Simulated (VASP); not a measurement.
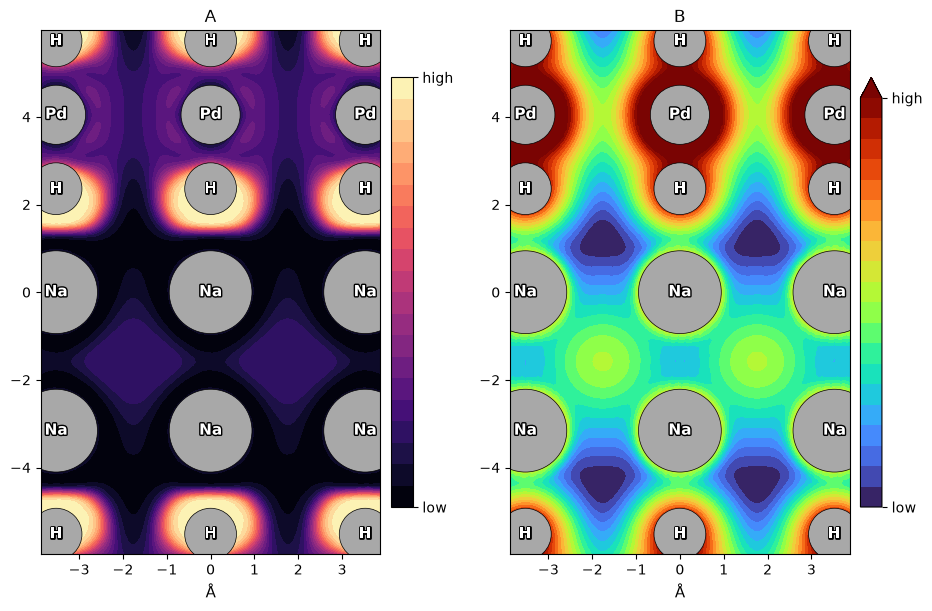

Na₂H₂Pd: 2 fields on the (010) plane of the conventional cell, with unlabelled colour scales. Grey discs cover the atomic cores.

Space group I4/mmm; a structure from a database of computed crystals, not necessarily the ambient phase.

Method: Kohn-Sham DFT of a periodic cell, PBE, VASP PAW PBE potentials, recommended (VASP).

### Match the panels to the quantities (electron localisation function and valence pseudo-density).

Panel A: electron localisation function. Panel B: valence pseudo-density. From the grid: Pd–H (1.69 Å): ρ is about 0.96 e/Å³ halfway; the ELF climbs to about 1 towards the hydrogen. Na–H (2.36 Å): ρ is about 0.07 e/Å³ halfway; the ELF climbs to about 1 towards the hydrogen; a hydride-like H with a filled shell, bound largely ionically.

The PBE single point behind this (5 atoms in its input) needed 88 s (wall time) on one MPI rank of Intel Xeon 6975P-C (Granite Rapids). Command: `mpirun -np 1 vasp_std > vasp.out`. The host was shared, so the time is rough.
